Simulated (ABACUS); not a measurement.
## Electronic-structure run of I (part 1 of 2)

The run: band-structure run of I (Fmmm, 1 atom in the cell). Method and program: Kohn-Sham DFT of a periodic cell, MS2, SG15 ONCV 1.2 PBE, no spin polarisation (ABACUS 3.10.1).

The structure derives from a Materials Project entry.

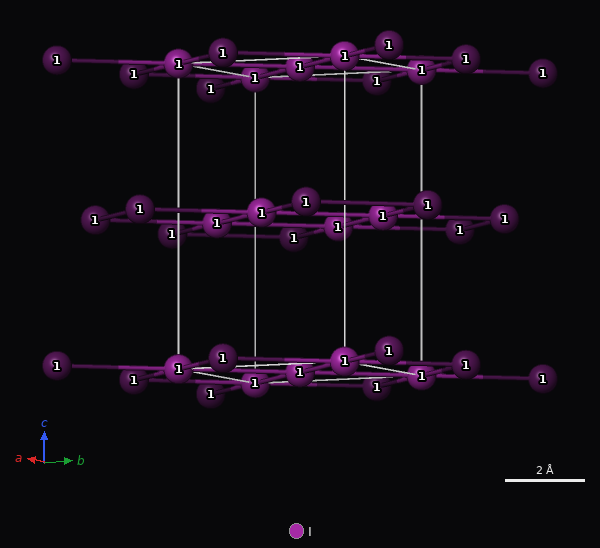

Figure 1. The structure as given in the input (ball-and-stick view of the cell 4 times as large as that of the calculation, set on its symmetry axes, seen at an oblique angle; neighbours outside the cell are drawn fainter; atoms are numbered from 1 in the order of the input). Near neighbours in the crystal (not all of them lie inside the picture): I has 4 I at 3.23 Å.

## Input file
```
INPUT_PARAMETERS
suffix              I
calculation         scf
basis_type          pw
pseudo_dir          ./
symmetry            1
dft_functional      MGGA_X_MS2+GGA_C_REGTPSS
ecutwfc             82
pseudo_rcut         10
nspin               1
nbands              19
ks_solver           dav
smearing_method     fd
smearing_sigma      0.00367493
scf_thr             1e-08
scf_nmax            100
mixing_type         broyden
mixing_beta         0.7
cal_force           1
cal_stress          1
mixing_tau          1
out_chg             1
kpar                4
```

## File STRU
```
ATOMIC_SPECIES
I 126.9045 I_ONCV_PBE-1.2.upf

LATTICE_CONSTANT
1.8897261246

LATTICE_VECTORS
0.0000000000 2.3656004428 3.9098401324
2.1922454667 0.0000000000 3.9098401324
2.1922454667 2.3656004428 0.0000000000

ATOMIC_POSITIONS
Direct

I
0.0
1
0.0000000000 0.0000000000 0.0000000000 1 1 1
```

## File KPT
```
K_POINTS
0
Gamma
6 6 6 0 0 0
```

Run on 4 threads of Intel Xeon (Granite Rapids), 16 GiB of memory available, shared host.

Launch command:
```bash
OMP_NUM_THREADS=1 mpirun -np 4 abacus > log
```

## What the program printed
```
ABACUS v3.10.1

               Atomic-orbital Based Ab-initio Computation at UStc

 ------------------------------------------------------------------------------------

 READING GENERAL INFORMATION
                           global_out_dir = OUT.I/
                           global_in_card = INPUT
                               pseudo_dir = ./
                              orbital_dir =
                                    DSIZE = 4
                                    GSIZE = 1

 READING UNITCELL INFORMATION
                                    ntype = 1
                  lattice constant (Bohr) = 1.88973
              lattice constant (Angstrom) = 1

 READING ATOM TYPE 1
                               atom label = I
                      L=0, number of zeta = 1
                      L=1, number of zeta = 1
                      L=2, number of zeta = 1
             number of atom for this type = 1

                        TOTAL ATOM NUMBER = 1
DIRECT COORDINATES
    atom                   x                   y                   z     mag                  vx                  vy                  vz
taud_I1            0.0000000000        0.0000000000        0.0000000000  0.0000        0.0000000000        0.0000000000        0.0000000000

                          Volume (Bohr^3) = 273.663
                             Volume (A^3) = 40.5526

 Lattice vectors: (Cartesian coordinate: in unit of a_0)
                   +0             +2.3656            +3.90984
             +2.19225                  +0            +3.90984
             +2.19225             +2.3656                  +0
 Reciprocal vectors: (Cartesian coordinate: in unit of 2 pi/a_0)
            -0.228077           +0.211363           +0.127882
            +0.228077           -0.211363           +0.127882
            +0.228077           +0.211363           -0.127882
 The esolver type has been set to : ksdft_pw

                PAO radial cut off (Bohr) = 10

 Read in pseudopotential file is I_ONCV_PBE-1.2.upf
                     pseudopotential type = NC
          exchange-correlation functional = PBE
                 nonlocal core correction = 0
                        valence electrons = 17
                                     lmax = 2
                           number of zeta = 0
                     number of projectors = 6
                           L of projector = 0
                           L of projector = 0
                           L of projector = 1
                           L of projector = 1
                           L of projector = 2
                           L of projector = 2
 XC functional updated to : MGGA_X_MS2+GGA_C_REGTPSS
          exchange-correlation functional = MGGA_X_MS2+GGA_C_REGTPSS
     initial pseudo atomic orbital number = 0

 SETUP THE ELECTRONS NUMBER
             electron number of element I = 17
       total electron number of element I = 17
            AUTOSET number of electrons:  = 17
                           occupied bands = 9
                                   NBANDS = 19
                                   NLOCAL = 9

%%%%%%%%%%%%%%%%%%%%%%%%%%%%%%%%%%%%%%%%%%%%%%%%%%%%%%%%%%%%%%%%%%%%%%%%%%%%%%%%%%%%%%%%%%%%%%%%%%%%%%%%%%
 Warning: the number of valence electrons in pseudopotential > 7 for I: [Kr] 4d10 5s2 5p5
 Pseudopotentials with additional electrons can yield (more) accurate outcomes, but may be less efficient.
 If you're confident that your chosen pseudopotential is appropriate, you can safely ignore this warning.
%%%%%%%%%%%%%%%%%%%%%%%%%%%%%%%%%%%%%%%%%%%%%%%%%%%%%%%%%%%%%%%%%%%%%%%%%%%%%%%%%%%%%%%%%%%%%%%%%%%%%%%%%%

 SETUP THE PLANE WAVE BASIS
 energy cutoff for charge/potential (unit:Ry) = 328
            fft grid for charge/potential = [ 50, 50, 36 ]
                        fft grid division = [ 1, 1, 1 ]
        big fft grid for charge/potential = [ 50, 50, 36 ]
                                     nbxx = 90000
                                     nrxx = 90000

 SETUP PLANE WAVES FOR CHARGE/POTENTIAL
                    number of plane waves = 27469
                         number of sticks = 1271

 PARALLEL PW FOR CHARGE/POTENTIAL
     PROC   COLUMNS(POT)             PW
        1           1271          27469
 --------------- sum -------------------
        1           1271          27469
                            number of |g| = 3712
                                  max |g| = 29.6594
                                  min |g| = 0

----------- Double Check Mixing Parameters Begin ------------
mixing_type: broyden
mixing_beta: 0.7
mixing_gg0: 1
mixing_gg0_min: 0.1
mixing_ndim: 8
----------- Double Check Mixing Parameters End ------------

 LATTICE VECTORS: (CARTESIAN COORDINATE: IN UNIT OF A0)
                   +0             +2.3656            +3.90984
             +2.19225                  +0            +3.90984
             +2.19225             +2.3656                  +0
                       right hand lattice = 1
                                   NORM_A = 4.56978
                                   NORM_B = 4.4825
                                   NORM_C = 3.22521
                           ALPHA (DEGREE) = 70.5837
                           BETA  (DEGREE) = 67.6855
                           GAMMA (DEGREE) = 41.7308

 The lattice vectors have been changed (STRU_SIMPLE.cif)

(for optimal symmetric configuration:)
                             BRAVAIS TYPE = 10
                     BRAVAIS LATTICE NAME = 10. Orthorhombic F (face-centered)
                                    ibrav = 10
                                    IBRAV = 10
                                  BRAVAIS = FACE CENTERED ORTHORHOMBIC CELL
                       LATTICE CONSTANT A = 4.38449
                                B/A RATIO = 1.07908
                                C/A RATIO = 1.78349
Original cell was already a primitive cell.
                        ROTATION MATRICES = 8
              PURE POINT GROUP OPERATIONS = 8
                   SPACE GROUP OPERATIONS = 8
                                       C2 = 3
                                       C3 = 0
                                       C4 = 0
                                       C6 = 0
                                       S1 = 3
                                       S3 = 0
                                       S4 = 0
                                       S6 = 0
                              POINT GROUP = D_2h
                                       C2 = 3
                                       C3 = 0
                                       C4 = 0
                                       C6 = 0
                                       S1 = 3
                                       S3 = 0
                                       S4 = 0
                                       S6 = 0
               POINT GROUP IN SPACE GROUP = D_2h

 SETUP K-POINTS
                                    nspin = 1
                   Input type of k points = Monkhorst-Pack(Gamma)
                                   nkstot = 216
                       right hand lattice = 1
(for reciprocal lattice: )
                             BRAVAIS TYPE = 9
                     BRAVAIS LATTICE NAME = 09. Orthorhombic I (body-centered)
                                    ibrav = 9
                       right hand lattice = 1
(for k-lattice: )
                             BRAVAIS TYPE = 9
                     BRAVAIS LATTICE NAME = 09. Orthorhombic I (body-centered)
                                    ibrav = 9
                       right hand lattice = 1
                        ROTATION MATRICES = 8
                               nkstot_ibz = 46
K-POINTS REDUCTION ACCORDING TO SYMMETRY
     IBZ    DIRECT_X    DIRECT_Y    DIRECT_Z  WEIGHT  ibz2bz
       1  0.00000000  0.00000000  0.00000000  0.0046       0
       2  0.16666667  0.16666667  0.16666667  0.0370       1
       3  0.33333333  0.33333333  0.33333333  0.0370       2
       4  0.50000000  0.50000000  0.50000000  0.0185       3
       5  0.16666667  0.16666667  0.00000000  0.0093       7
       6  0.33333333  0.33333333  0.16666667  0.0370       8
       7  0.50000000  0.50000000  0.33333333  0.0370       9
       8  0.33333333  0.33333333  0.50000000  0.0370      10
       9  0.16666667  0.16666667  0.33333333  0.0185      11
      10  0.33333333  0.33333333  0.00000000  0.0093      14
      11  0.50000000  0.50000000  0.16666667  0.0370      15
      12  0.33333333  0.33333333 -0.33333333  0.0185      16
      13  0.50000000  0.50000000  0.00000000  0.0046      21
      14  0.16666667  0.00000000  0.16666667  0.0093      37
      15  0.33333333  0.16666667  0.33333333  0.0370      38
      16  0.50000000  0.33333333  0.50000000  0.0370      39
      17  0.33333333  0.50000000  0.33333333  0.0370      40
      18  0.16666667  0.33333333  0.16666667  0.0185      41
      19  0.00000000  0.16666667  0.16666667  0.0093      42
      20  0.33333333  0.16666667  0.16666667  0.0185      44
      21  0.50000000  0.33333333  0.33333333  0.0370      45
      22  0.33333333  0.50000000  0.50000000  0.0370      46
      23  0.16666667  0.33333333  0.33333333  0.0370      47
      24  0.50000000  0.33333333  0.16666667  0.0185      51
      25  0.33333333  0.50000000 -0.33333333  0.0370      52
      26  0.16666667  0.33333333  0.50000000  0.0185      53
      27  0.33333333  0.50000000  0.16666667  0.0185      56
      28  0.33333333  0.50000000 -0.16666667  0.0093      58
      29  0.50000000  0.33333333 -0.33333333  0.0370      62
      30  0.50000000  0.33333333 -0.16666667  0.0093      63
[... 16 further k points ...]

                               nkstot now = 46
[... K-POINTS DIRECT COORDINATES: 46 rows ...]

           k-point number in this process = 12
       minimum distributed K point number = 11
[... stars of the k points ...]

[... K-POINTS CARTESIAN COORDINATES: 12 rows ...]

[... K-POINTS DIRECT COORDINATES: 12 rows ...]

 SETUP PLANE WAVES FOR WAVE FUNCTIONS
     energy cutoff for wavefunc (unit:Ry) = 82
              fft grid for wave functions = [ 50, 50, 36 ]
                    number of plane waves = 4103
                         number of sticks = 357

 PARALLEL PW FOR WAVE FUNCTIONS
     PROC   COLUMNS(POT)             PW
        1            357           4103
 --------------- sum -------------------
        1            357           4103

 SETUP NONLOCAL PSEUDOPOTENTIALS IN PLANE WAVE BASIS
 I non-local projectors:
 projector 1 L=0
 projector 2 L=0
 projector 3 L=1
 projector 4 L=1
 projector 5 L=2
 projector 6 L=2
      TOTAL NUMBER OF NONLOCAL PROJECTORS = 18

 Init Non-Local PseudoPotential table :
 Init Non-Local-Pseudopotential done.

                                     npwx = 3447

 -------------------------------------------
 SELF-CONSISTENT
 -------------------------------------------
                                 init_chg = atomic

 PW ALGORITHM --------------- ION=   1  ELEC=   1--------------------------------
 Notice: Threshold on eigenvalues was too large.
 hsover_error=0.17 > DRHO=0.0244248
 Origin diag ethr = 0.01
 New diag ethr = 0.000143675

 Density error is 0.0240799068179
                          Error Threshold = 0.000143675324117
----------------------------------------------------------
     Energy           Rydberg                 eV
----------------------------------------------------------
 E_KohnSham     -196.6660690525      -2675.7791423753
 E_Harris       -196.9440831983      -2679.5617188834
 E_Fermi        0.6079514632         8.2716040074
----------------------------------------------------------

 PW ALGORITHM --------------- ION=   1  ELEC=   2--------------------------------

 Density error is 0.00423050024225
                          Error Threshold = 0.000141646510694
----------------------------------------------------------
     Energy           Rydberg                 eV
----------------------------------------------------------
 E_KohnSham     -196.7949102244      -2677.5321164498
 E_Harris       -196.4242895296      -2672.4895632041
 E_Fermi        0.6202406029         8.4388063300
----------------------------------------------------------

 PW ALGORITHM --------------- ION=   1  ELEC=   3--------------------------------

 Density error is 0.000975370062527
                          Error Threshold = 2.48852955426e-05
```
